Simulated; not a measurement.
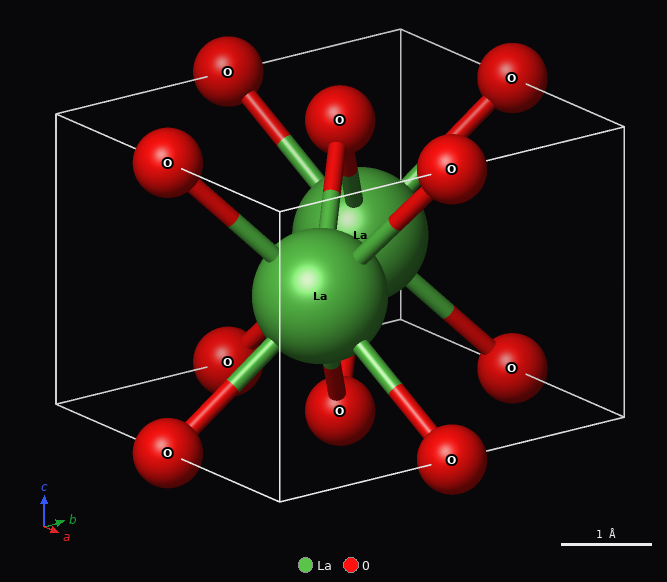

Structure drawing (ball-and-stick), viewed slightly off an axis. One simulation cell is outlined, and atoms on its boundary appear in each equivalent place.

```yaml
crystal:
  lattice:
    - [6.37111, 0.00000, 0.00000]
    - [-3.18556, 5.51754, 0.00000]
    - [0.00000, 0.00000, 3.28699]
  atoms:
    - { symbol: La, position: [0.33333, 0.66667, 0.49998] }
    - { symbol: La, position: [0.66667, 0.33333, 0.50002] }
    - { symbol: O, position: [0.50003, 0.50003, 0.00000] }
    - { symbol: O, position: [0.49997, 0.00000, 0.00000] }
    - { symbol: O, position: [0.00000, 0.49997, 0.00000] }
```

Level of theory and settings: unnamed code, DFT PBE, scalar-relativistic, plane waves, PAW, a kinetic-energy cutoff of 420 eV, 6×6×8 k-mesh, Gaussian smearing of 0.05 eV, no spin polarisation.

Question: What net charge does each kind of atom have (Bader)?

Answer: La +2.01 e; O -1.34 e. The transfer is large, as in an ionic solid.

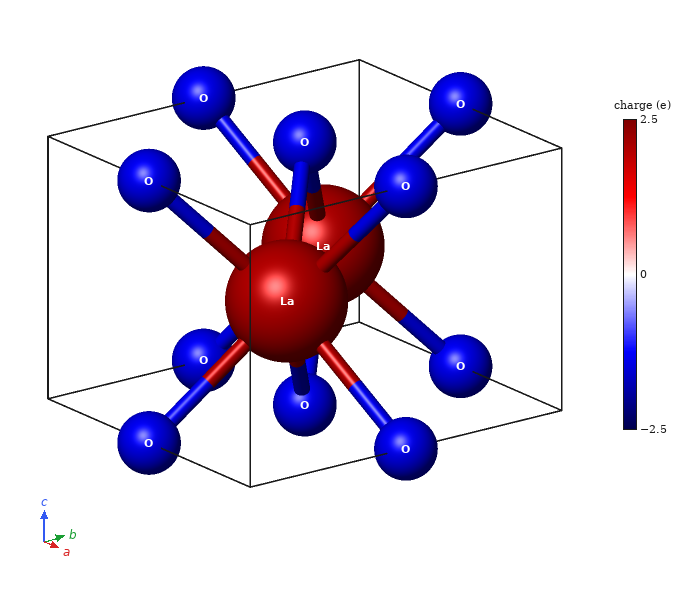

The atoms coloured by those charges.

Its origin is a structure as deposited in the Crystallography Open Database. Earlier steps of the study may have refined or changed the cell and positions. It was run through an electronic-structure code as a DFT input.

Run time: the PBE single point behind this (5 atoms in its input) needed 24 s of wall time on 4 threads of AMD EPYC 7R13 (Zen 3), with a peak memory of 0.69 GiB. Launch command: `dft run input.yaml --threads 4 --pin off --max-ram 8192MiB --backend cpu --events-out ev --progress --plain --runs-dir out`. The host was shared, so the time is rough. The program was a development build.
